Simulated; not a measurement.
Ti9O20 (cell charge +1, with a compensating background) (cell with a defect)

Input

```
crystal:
  lattice:
    - [-5.7270011024, -1.9090003675, -4.8875564549]
    - [1.9090003675, -5.7270011024, 4.8875564549]
    - [-1.9090003675, 5.7270011024, 4.8875564549]
  atoms:
    - { symbol: Ti, position: [0.8002572299, 0.602893816, 0.2001035282] }
    - { symbol: Ti, position: [0.5972097121, 0.1973634138, 0.397106184] }
    - { symbol: Ti, position: [0.1997427701, 0.3998462983, 0.8026365862] }
    - { symbol: Ti, position: [0.4027902879, 0.7998964718, 0.6001537017] }
    - { symbol: Ti, position: [0.6939102042, 0.6539296115, 0.5590249119] }
    - { symbol: Ti, position: [0.5, 0.25, 0.75] }
    - { symbol: Ti, position: [0.3060897958, 0.8651147077, 0.9600194073] }
    - { symbol: Ti, position: [0.9050953004, 0.0399805927, 0.3460703885] }
    - { symbol: Ti, position: [0.0949046996, 0.4409750881, 0.1348852923] }
    - { symbol: O, position: [0.6844232326, 0.8409362523, 0.7471315351], spin: 0.167 }
    - { symbol: O, position: [0.5, 0.4562398369, 0.9562398369] }
    - { symbol: O, position: [0.3155767674, 0.0627083025, 0.1565130197], spin: 0.167 }
    - { symbol: O, position: [0.9015124976, 0.2562929723, 0.5650446943] }
    - { symbol: O, position: [0.0984875024, 0.6635321967, 0.3547804748] }
    - { symbol: O, position: [0.3957469265, 0.0073180329, 0.8044924451] }
    - { symbol: O, position: [0.2010867589, 0.6185177371, 0.00629666] }
    - { symbol: O, position: [0.0, 0.2583573263, 0.2583573263], spin: 0.167 }
    - { symbol: O, position: [0.6042530735, 0.4087455186, 0.6115711065] }
    - { symbol: O, position: [0.7989132411, 0.8052099011, 0.4174309782] }
    - { symbol: O, position: [0.691248278, 0.4349553057, 0.3364678033] }
    - { symbol: O, position: [0.5, 0.0437601631, 0.5437601631] }
    - { symbol: O, position: [0.308751722, 0.6452195252, 0.7437070277] }
    - { symbol: O, position: [0.9061952828, 0.8434869803, 0.1590637477], spin: 0.167 }
    - { symbol: O, position: [0.0938047172, 0.2528684649, 0.9372916975], spin: 0.167 }
    - { symbol: O, position: [0.3877789229, 0.5825690218, 0.3814822629] }
    - { symbol: O, position: [0.2028255879, 0.1955075549, 0.5912544814] }
    - { symbol: O, position: [0.0, 0.7416426737, 0.7416426737], spin: 0.167 }
    - { symbol: O, position: [0.6122210771, 0.99370334, 0.1947900989] }
    - { symbol: O, position: [0.7971744121, 0.3884288935, 0.9926819671] }
  host:
    lattice:
      - [-1.9090003675, 1.9090003675, 4.8875564549]
      - [1.9090003675, -1.9090003675, 4.8875564549]
      - [1.9090003675, 1.9090003675, -4.8875564549]
    atoms:
      - { symbol: Ti, position: [0.0, 0.0, 0.0] }
      - { symbol: Ti, position: [0.75, 0.25, 0.5] }
      - { symbol: O, position: [0.9552981746, 0.4552981746, 0.5] }
      - { symbol: O, position: [0.2052981746, 0.2052981746, 0.0] }
      - { symbol: O, position: [0.5447018254, 0.0447018254, 0.5] }
      - { symbol: O, position: [0.7947018254, 0.7947018254, 0.0] }
total_charge: 1
basis:
  ecutwfc: 420
  xc_grid: 2
kpoints:
  mp_grid: { grid: [2, 2, 2], shift: [0.5, 0.5, 0.5] }
hamiltonian:
  xc: pbe
  hubbard: { sites: [{ species: Ti, l: d, u_eff: 4.0 }] }
scf:
  occupations: { method: gaussian, width: 0.01 }
output:
  forces: true
  stress: false
  eigenvalues: true
  populations: true
  charged_corrections:
    defect_position: [0.0, 0.0, 0.0]
    epsilon: [[42.7313, 0.0, 0.0], [0.0, 42.7313, 0.0], [0.0, 0.0, 23.026]]
  write_density: true
  write_potential: true
  elf: true
  volumetric_format: npy
magnetization:
  spin_polarized: true
relax:
  adjacent_minimum: "off"
  f_tol: 0.025
  max_steps: 45
```

Launched as:

```sh
dft run input.yaml --threads 4 --pin off --max-ram 10240MiB --backend cpu --events-out ev --progress --plain --runs-dir out
```

Hubbard U of 4 eV on Ti d only; spin-polarised.

The calculation used an electronic-structure code, DFT PBE+U, scalar-relativistic, plane waves, PAW.

The density is the valence pseudo-density of a PAW calculation; it isn't the true density close to the nuclei.

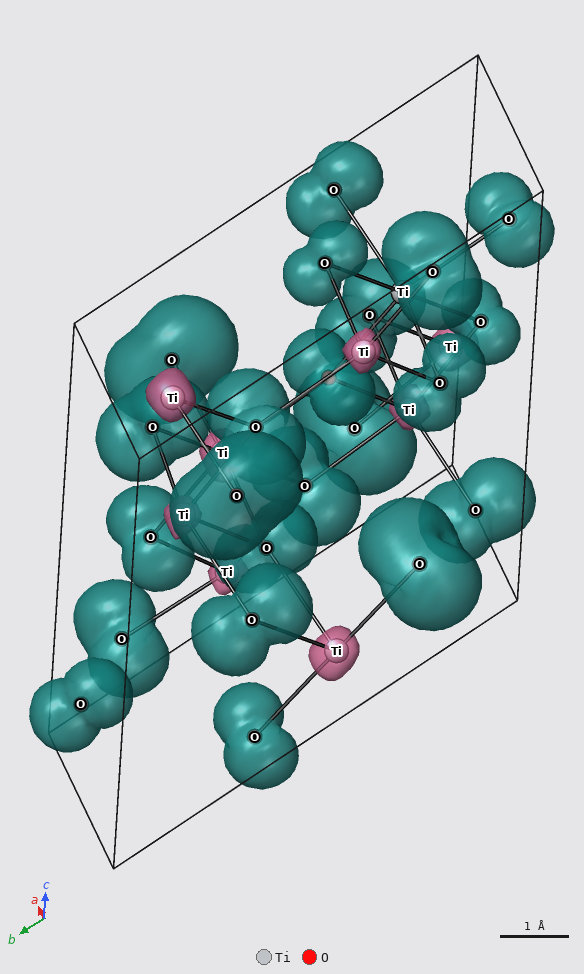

Figure 1. Isosurfaces of the spin density (up minus down) at +0.04 (teal) and −0.04 e/Å³ (pink), seen at an oblique angle. Sticks mark near contacts.

Q: Where is the spin, and how is it ordered?

A: The largest spin moments sit on O: +0.7 μB (×2) in one cell of 29 atoms, with smaller moments on other sites: Ti (up to −0.05 μB) and O (up to +0.28 μB): parallel main moments (a ferromagnetic arrangement) in this solution. The cell of the calculation (29 atoms) carries 5.0 μB of net spin moment.

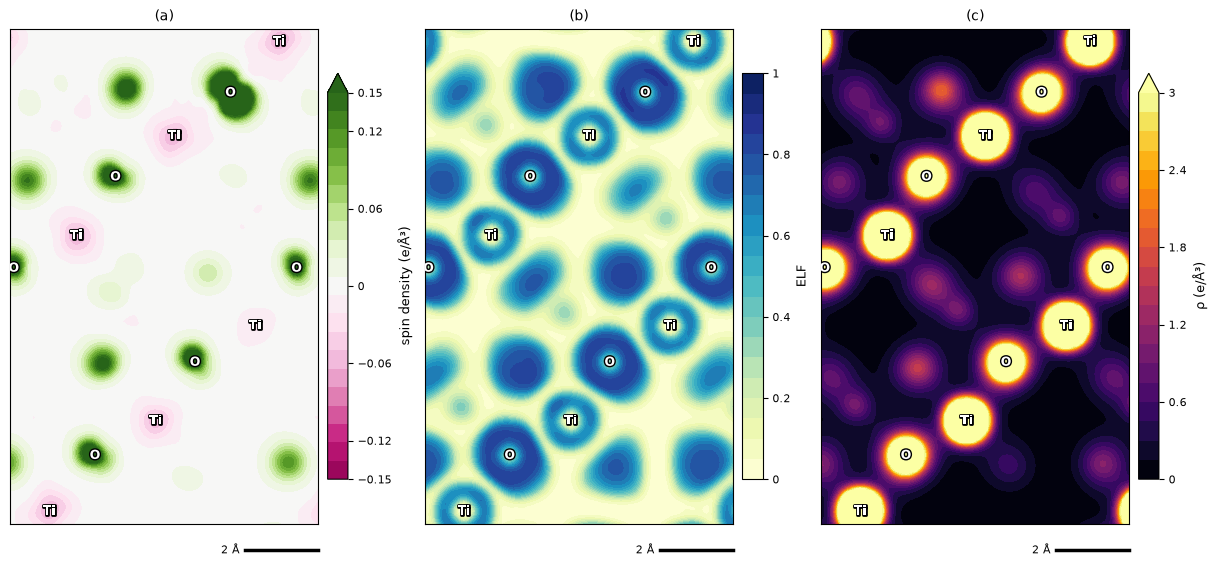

Figure 2. (a) spin density (up minus down); (b) electron localisation function; (c) valence pseudo-density on the (101) plane of the calculation cell.

Q: What do the fields say about this system?

A: Atoms in the plane: Ti and O. Atoms just off the plane (Ti, 0.8 Å away and O, 0.6 Å away) can leave unmarked features too. Ti–O (1.94 Å): the density is about 0.72 e/Å³ at the midpoint; the ELF peaks at about 0.85 in the valence shell of O, 0.6 Å from its nucleus, and is about 0.20 at the midpoint: no localised pair shows between them. Ti–O (1.98 Å): ρ is about 0.67 e/Å³ halfway; the ELF peaks at about 0.85 in the valence shell of O, 0.6 Å from its nucleus, and is about 0.20 at the midpoint: no localised pair shows between them. Between the atoms the lowest density in this plane is 0.01 e/Å³. The features right at Ti lie inside the PAW spheres, where the map follows smoothed inner orbitals and isn't to be read closely.

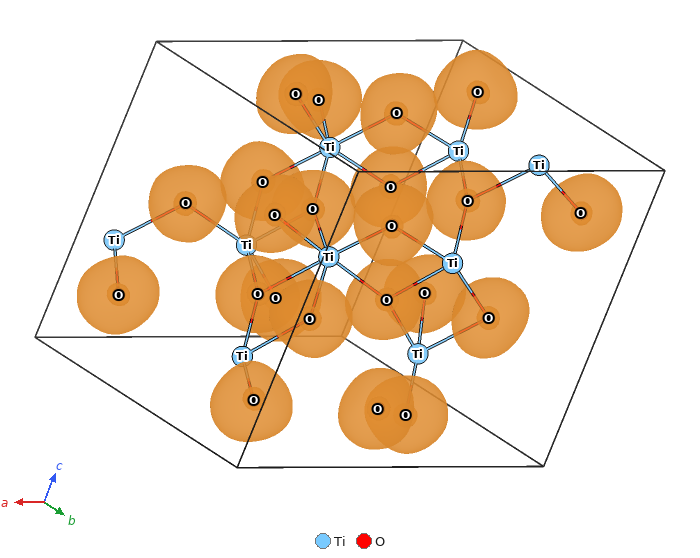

Figure 3. Isosurface of the electron localisation function at 0.6 (orange), seen at an oblique angle. Only the valence region is drawn (cores and ρ < 0.01 e/Å³ removed). Sticks mark near contacts.

Q: Where are the electrons localised?

A: The ELF exceeds this value in 20 regions wrapped around O (the valence shell of each), counted in one cell of 29 atoms. Any copies at cell faces, edges or corners count once.


Ti–O (1.87 Å): the ELF peaks at about 0.80 in the valence shell of O, 0.6 Å from its nucleus, and is about 0.25 at the midpoint: no localised pair shows between them. Ti–O (1.93 Å): the ELF peaks at about 0.85 in the valence shell of O, 0.6 Å from its nucleus, and is about 0.25 at the midpoint: no localised pair shows between them.

Q: Does the calculation make it a metal, or give it a gap?

A: It is metallic or semimetallic at this level of theory: no gap opens.

Timing: the PBE+U relaxation behind this (29 atoms in its input) took 22 s (wall time) on 4 threads of Intel Xeon Platinum 8488C (Sapphire Rapids), with a peak memory of 1.5 GiB. The machine was shared, so the time is rough. The program was a development build.
